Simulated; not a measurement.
# NbN: a changed input and its effect

System: NbN (interface cell, 12 atoms in the cell).
Method of run 1: DFT PBE, scalar-relativistic, plane waves, PAW, no spin polarisation.

The structure derives from an entry of the Crystallography Open Database. Text and figures count atoms from 1; the logs count them from 0 in places.

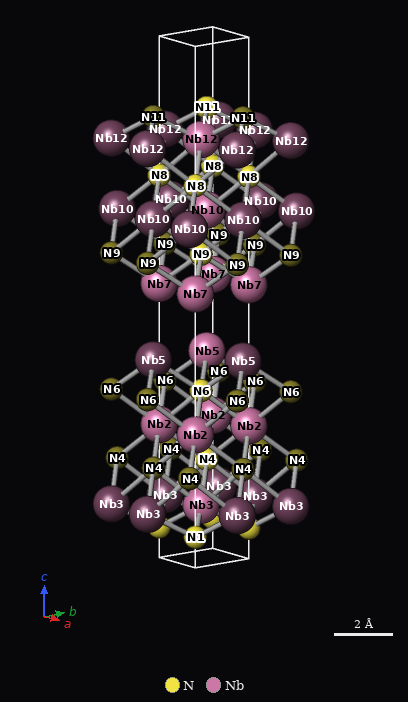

Figure 1. The input geometry (ball-and-stick view of the cell of the calculation, seen slightly off an axis; neighbours outside the cell are drawn fainter; atoms are numbered from 1 in the order of the input). Near neighbours in the crystal (not all of them lie inside the picture): N has 3 Nb at 2.01 Å; Nb has 6 N at 2.01 to 2.27 Å; N has 6 Nb at 2.15 to 2.27 Å; Nb has 3 N at 2.15 Å.

### Input file, run 1
```yaml
crystal:
  lattice:
    - [3.1265030847, 0.0, 0.0]
    - [-1.5632515424, 2.7076310964, 0.0]
    - [0.0, 0.0, 18.2013684834]
  atoms:
    - { symbol: "N", position: [0.0, 0.0, 0.0586903372] }
    - { symbol: Nb, position: [0.0, 0.0, 0.2550311245] }
    - { symbol: Nb, position: [0.6666666667, 0.3333333333, 0.1076287736] }
    - { symbol: "N", position: [0.3333333333, 0.6666666667, 0.1836953493] }
    - { symbol: Nb, position: [0.3333333333, 0.6666666667, 0.3913154057] }
    - { symbol: "N", position: [0.6666666667, 0.3333333333, 0.3275679219] }
    - { symbol: Nb, position: [0.0, 0.0, 0.5253512609] }
    - { symbol: "N", position: [1.0, 0.0, 0.7329713174] }
    - { symbol: "N", position: [0.6666666667, 0.3333333333, 0.5890987448] }
    - { symbol: Nb, position: [0.3333333333, 0.6666666667, 0.6616355422] }
    - { symbol: "N", position: [0.3333333333, 0.6666666667, 0.8579763295] }
    - { symbol: Nb, position: [0.6666666667, 0.3333333333, 0.809037893] }
basis:
  ecutwfc: 420
kpoints:
  mp_grid: { grid: [21, 21, 6] }
hamiltonian:
  xc: pbe
scf:
  occupations: { method: gaussian, width: 0.1 }
output:
  forces: true
  stress: true
  eigenvalues: true
```

Command:
```bash
dft run input.yaml --threads 2 --pin off --max-ram 5120MiB --backend cpu --events-out ev --progress --plain --runs-dir out
```

Hardware: 2 threads of Intel Xeon @ 2.50GHz (Skylake/Cascade Lake), 192 GiB of memory available, shared host.

### Output, shortened to warnings, some set-up lines, iterations and results (run 1)
```
Basis set: ecut = 420 eV, 3001 PW (Γ), exchange–correlation on 48×48×250 points (8 copies of the dense FFT grid, shifted against one another)
Symmetry: 12 space group operations
k-points: 266 of 2646
Initial density: superposition of atomic densities (neutral atoms: chi_scale 0, normalization atom), corrected by the library's trained network
[...]
SCF iter   1: F=—  HF=-29627.568968 eV  |F-HF|=—  |Δ(HF+E_count)|=         —  Δρ=1.09e-2  dr2=4.04e0  ethr=1.77e-3  ⟨swp⟩=6.4  Hψ=71638  notcnv=0
SCF iter   2: F=—  HF=-29627.505843 eV  |F-HF|=—  |Δ(HF+E_count)|=   6.31e-2  Δρ=7.42e-3  dr2=1.54e0  ethr=1.77e-3  ⟨swp⟩=2.0  Hψ=21756  notcnv=0  defer=1105
SCF iter   3: F=—  HF=-29627.465689 eV  |F-HF|=—  |Δ(HF+E_count)|=   4.02e-2  Δρ=9.70e-4  dr2=9.11e-3  ethr=1.43e-3  ⟨swp⟩=2.0  Hψ=17398  notcnv=0  defer=1153
SCF iter   4: F=—  HF=-29627.466816 eV  |F-HF|=—  |Δ(HF+E_count)|=   1.13e-3  Δρ=5.86e-4  dr2=3.37e-3  ethr=8.44e-6  ⟨swp⟩=2.1  Hψ=25596  notcnv=0  defer=193
SCF iter   5: F=—  HF=-29627.466614 eV  |F-HF|=—  |Δ(HF+E_count)|=   2.02e-4  Δρ=1.21e-4  dr2=1.72e-4  ethr=3.12e-6  ⟨swp⟩=1.9  Hψ=19296  notcnv=0  defer=193
SCF iter   6: F=—  HF=-29627.466616 eV  |F-HF|=—  |Δ(HF+E_count)|=   2.29e-6  Δρ=6.74e-5  dr2=2.77e-5  ethr=1.59e-7  ⟨swp⟩=2.0  Hψ=23210  notcnv=0  defer=193
SCF iter   7: F=—  HF=-29627.466252 eV  |F-HF|=—  |Δ(HF+E_count)|=   3.64e-4  Δρ=1.78e-5  dr2=4.09e-6  ethr=2.57e-8  ⟨swp⟩=2.0  Hψ=21636  notcnv=0  defer=193
SCF iter   8: F=-29627.466252 eV  HF=-29627.466252 eV  |F-HF|=4.76e-8  |Δ(HF+E_count)|=   1.97e-7  Δρ=4.18e-6  dr2=5.49e-8  ethr=9.26e-11  ⟨swp⟩=11.6  Hψ=94262  notcnv=0
SCF 1 converged in 8 iterations: F = -29627.466252 eV  dr2 = 5.49e-8
SCF converged after 8 iterations
Free energy (F): -29627.466252 eV
Harris-Foulkes:  -29627.466252 eV  (|F-HF|=4.76e-8)
Internal energy: -29627.446084 eV  (E = F + TS)
E sigma→0 (E₀):  -29627.456168 eV
Entropy (-TS):   -0.020168 eV (-1.681 meV/atom)
Fermi energy:    15.816224 eV
--- Per-component energies (eV) ---
  E_band       = -520.672002
  E_kinetic    = 3154.441314
  E_local      = -10386.697655  (includes V_loc(G=0)·N_el)
  E_nonlocal   = 980.283566
  E_hartree    = 4112.821866
  E_xc         = -1418.001896
  E_vxc        = -1741.848656  (∫ρ·V_xc dr)
  E_paw        = -19198.506325  (= ΣΔE_a)
  E_vpaw       = -752.504097  (= ΣTr[D̂ρ^β])
  E_aug_tail   = 0.000579  (compensation charges beyond the density's cutoff)
  E_ewald      = -6871.787535
  E_smearing   = -0.020168  (= −TS)
  E_closure    = -0.000000  (closes the sum)
  Σ components = -29627.466252   (vs F -29627.466252, Δ=0.00e0)
--- Forces (eV/Å), atoms counted from 1 ---
  atom   1  N      0.00000000     0.00000000    -0.00248850
  atom   2  Nb     0.00000000    -0.00000000     0.00911036
  atom   3  Nb    -0.00000000     0.00000000     0.01860871
  atom   4  N     -0.00000000     0.00000000    -0.01204488
  atom   5  Nb    -0.00000000     0.00000000    -0.03517206
  atom   6  N     -0.00000000     0.00000000    -0.00799022
  atom   7  Nb     0.00000000    -0.00000000     0.03517206
  atom   8  N     -0.00000000    -0.00000000     0.01204488
  atom   9  N      0.00000000     0.00000000     0.00799022
  atom  10  Nb    -0.00000000     0.00000000    -0.00911036
  atom  11  N     -0.00000000    -0.00000000     0.00248850
  atom  12  Nb    -0.00000000    -0.00000000    -0.01860871
  max |Σ_I F_I| component: 6.48e-17 eV/Å
--- Stress (GPa, compression-positive) ---
        1.404195      -0.000000      -0.000000
       -0.000000       1.404195      -0.000000
        0.000000      -0.000000       0.045680
  P = ⅓ Tr σ = 0.9514 GPa (9.514 kbar)
```

For run 2 the input was changed thus:
```diff
-basis:
-  ecutwfc: 420
+  symmetry: { detect: false }
-  mp_grid: { grid: [21, 21, 6] }
+  mp_grid: { grid: [12, 12, 3] }
+accuracy: medium
```

What does this change do to the results?

The free energy of run 2 is 0.13 meV per atom lower, the joint effect of these numerical settings. The largest force goes from 0.035 to 0.008 eV/Å. The number of SCF iterations is the same. The irreducible k-points go from 266 to 218.

### Output, shortened to warnings, some set-up lines, iterations and results (run 2)
```
Basis set: ecut = 420 eV, 3001 PW (Γ), exchange–correlation on 48×48×250 points (8 copies of the dense FFT grid, shifted against one another)
Symmetry: 1 space group operations
k-points: 218 of 432 (time reversal used)
Initial density: superposition of atomic densities (neutral atoms: chi_scale 0, normalization atom), corrected by the library's trained network
[...]
SCF iter   1: F=—  HF=-29627.566837 eV  |F-HF|=—  |Δ(HF+E_count)|=         —  Δρ=1.07e-2  dr2=3.87e0  ethr=1.77e-3  ⟨swp⟩=6.4  Hψ=58518  notcnv=0
SCF iter   2: F=—  HF=-29627.495252 eV  |F-HF|=—  |Δ(HF+E_count)|=   7.16e-2  Δρ=6.18e-3  dr2=1.11e0  ethr=1.77e-3  ⟨swp⟩=2.0  Hψ=17670  notcnv=0  defer=854
SCF iter   3: F=—  HF=-29627.467544 eV  |F-HF|=—  |Δ(HF+E_count)|=   2.77e-2  Δρ=8.75e-4  dr2=5.83e-3  ethr=1.02e-3  ⟨swp⟩=2.0  Hψ=14122  notcnv=0  defer=1016
SCF iter   4: F=—  HF=-29627.468242 eV  |F-HF|=—  |Δ(HF+E_count)|=   6.99e-4  Δρ=4.31e-4  dr2=2.15e-3  ethr=5.40e-6  ⟨swp⟩=2.1  Hψ=21479  notcnv=0  defer=323
SCF iter   5: F=—  HF=-29627.468134 eV  |F-HF|=—  |Δ(HF+E_count)|=   1.08e-4  Δρ=8.60e-5  dr2=5.56e-5  ethr=1.99e-6  ⟨swp⟩=1.3  Hψ=13639  notcnv=0  defer=323
SCF iter   6: F=—  HF=-29627.467778 eV  |F-HF|=—  |Δ(HF+E_count)|=   3.56e-4  Δρ=6.55e-5  dr2=2.15e-5  ethr=5.15e-8  ⟨swp⟩=2.1  Hψ=21532  notcnv=0  defer=261
SCF iter   7: F=—  HF=-29627.467776 eV  |F-HF|=—  |Δ(HF+E_count)|=   1.89e-6  Δρ=2.22e-5  dr2=5.72e-6  ethr=1.99e-8  ⟨swp⟩=2.0  Hψ=16184  notcnv=0  defer=261
SCF iter   8: F=-29627.467776 eV  HF=-29627.467776 eV  |F-HF|=2.97e-8  |Δ(HF+E_count)|=   3.08e-7  Δρ=4.23e-6  dr2=3.68e-8  ethr=9.26e-11  ⟨swp⟩=11.8  Hψ=76872  notcnv=0
SCF 1 converged in 8 iterations: F = -29627.467776 eV  dr2 = 3.68e-8
SCF converged after 8 iterations
Free energy (F): -29627.467776 eV
Harris-Foulkes:  -29627.467776 eV  (|F-HF|=2.97e-8)
Internal energy: -29627.447869 eV  (E = F + TS)
E sigma→0 (E₀):  -29627.457823 eV
Entropy (-TS):   -0.019907 eV (-1.659 meV/atom)
Fermi energy:    15.841936 eV
--- Per-component energies (eV) ---
  E_band       = -520.725859
  E_kinetic    = 3154.449770
  E_local      = -10386.667156  (includes V_loc(G=0)·N_el)
  E_nonlocal   = 980.296426
  E_hartree    = 4112.773636
  E_xc         = -1418.003670
  E_vxc        = -1741.851101  (∫ρ·V_xc dr)
  E_paw        = -19198.509919  (= ΣΔE_a)
  E_vpaw       = -752.509027  (= ΣTr[D̂ρ^β])
  E_aug_tail   = 0.000579  (compensation charges beyond the density's cutoff)
  E_ewald      = -6871.787535
  E_smearing   = -0.019907  (= −TS)
  E_closure    = 0.000000  (closes the sum)
  Σ components = -29627.467776   (vs F -29627.467776, Δ=0.00e0)
--- Forces (eV/Å), atoms counted from 1 ---
  atom   1  N     -0.00000009    -0.00000006     0.00088392
  atom   2  Nb     0.00000000    -0.00000006    -0.00452856
  atom   3  Nb     0.00000002    -0.00000001     0.00803867
  atom   4  N      0.00000002     0.00000006    -0.00685841
  atom   5  Nb     0.00000001     0.00000000    -0.00047484
  atom   6  N      0.00000000     0.00000003    -0.00192211
  atom   7  Nb    -0.00000003     0.00000001     0.00047797
  atom   8  N     -0.00000001    -0.00000008     0.00685861
  atom   9  N     -0.00000005    -0.00000003     0.00192194
  atom  10  Nb     0.00000002     0.00000007     0.00453414
  atom  11  N      0.00000008     0.00000005    -0.00088342
  atom  12  Nb    -0.00000002     0.00000000    -0.00803281
  max |Σ_I F_I| component: 1.51e-5 eV/Å
--- Stress (GPa, compression-positive) ---
        1.405389      -0.000000      -0.000000
       -0.000000       1.405389       0.000000
       -0.000000       0.000000       0.069706
  P = ⅓ Tr σ = 0.9602 GPa (9.602 kbar)
```

### The two runs side by side

| quantity | run 1 | run 2 |
| --- | --- | --- |
| outcome | converged | converged |
| free energy per atom (eV) | −2468.9555 | −2468.9556 |
| energy per atom, smearing taken to zero (eV) | −2468.9547 | −2468.9548 |
| gap on the mesh (eV) | 0.00 | 0.00 |
| largest force (eV/Å) | 0.035 | 0.008 |
| SCF iterations | 8 | 8 |
| irreducible k-points | 266 | 218 |
| plane waves at Γ | 3001 | 3001 |
| wall time (shared host) | 2.1 min | 1.8 min |
